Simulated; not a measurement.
System: NbRu, space group P4/mmm (No. 123).

Starting cell:
```cif
data_structure
_symmetry_space_group_name_H-M 'P 1'
_symmetry_Int_Tables_number 1
_cell_length_a 3.0255
_cell_length_b 3.0255
_cell_length_c 3.3822
_cell_angle_alpha 90.000
_cell_angle_beta 90.000
_cell_angle_gamma 90.000
_cell_volume 30.96
loop_
_atom_site_label
_atom_site_type_symbol
_atom_site_fract_x
_atom_site_fract_y
_atom_site_fract_z
_atom_site_occupancy
Nb1 Nb 0.00000 0.00000 0.00000 1
Ru1 Ru 0.50000 0.50000 0.50000 1
```

Input of one of the runs behind the figure:
```
crystal:
  lattice:
    - [3.0, 0.0, 0.0]
    - [0.0, 3.0, 0.0]
    - [0.0, 0.0, 3.38]
  atoms:
    - { symbol: Nb, position: [0.0, 0.0, 0.0] }
    - { symbol: Ru, position: [0.5, 0.5, 0.5] }
basis:
  ecutwfc: 420
kpoints:
  mp_grid: { grid: [14, 14, 12] }
hamiltonian:
  xc: pbesol
scf:
  occupations: { method: gaussian, width: 0.1 }
output:
  forces: true
  stress: true
  eigenvalues: true
  write_density: true
  write_potential: true
  elf: true
  volumetric_format: npy
relax:
  adjacent_minimum: "off"
  f_tol: 0.005
  max_steps: 80
  cell: { stress_tol: 0.05 }
```

Command:
```bash
dft run input.yaml --threads 1 --pin off --max-ram 2560MiB --backend cpu --events-out ev --progress --plain --runs-dir out
```

How it was computed, with an electronic-structure code: third-order Birch-Murnaghan fit to density functional energies at scaled volumes of the given relaxed cell, shape and atoms relaxed at each volume (as far as symmetry leaves them free); energies count from the fitted minimum; plane waves with PAW datasets, Γ-centred k mesh. Level: PBEsol, no spin polarisation.

```
       setting     value
   wave cutoff    420 eV
        k mesh  14×14×12
   occupations  Gaussian
smearing width    0.1 eV
```

Describe the result: the energy above the minimum and pressure against volume. The volume takes the values 13.622, 14.086, 14.551, 15.015, 15.479, 15.944, 16.408, 17.027 Å³/atom.

A third-order Birch–Murnaghan fit gives V0 = 15.48 Å³/atom, B0 = 255 GPa and B′ = 4.2. The energy above the minimum is 221.0 meV/atom at volume 13.622 Å³/atom and 104.4 meV/atom at 17.027 Å³/atom; the lowest computed point is at volume 15.479 Å³/atom (−0.1 meV/atom), and no other minimum shows. The pressure falls from 42.53 GPa at volume 13.622 Å³/atom to −19.83 GPa at 17.027 Å³/atom, and changes sign near 15.48 Å³/atom. The solid is metallic at every point.

```csv
volume (Å³/atom),energy above the minimum (meV/atom),pressure (GPa)
13.622,221.0,42.53
14.086,117.5,29.30
14.551,49.4,18.00
15.015,11.6,8.30
15.479,-0.1,-0.01
15.944,10.5,-7.10
16.408,40.1,-13.15
17.027,104.4,-19.83
```

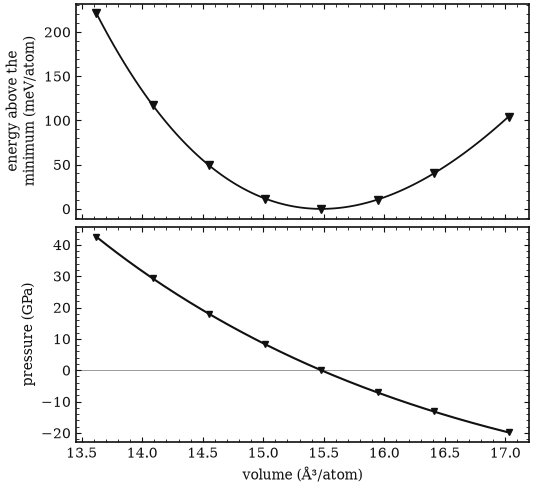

Wall-clock times with 2 atoms in the input, where recorded: PBEsol fixed-volume relaxation (7 runs), 18 to 24 s each on one thread of Arm Neoverse V1; PBEsol cell relaxation, 37 s on one thread of Arm Neoverse V2. Each time covers all that its run computed. The hosts were shared with other jobs. The program was a development build.
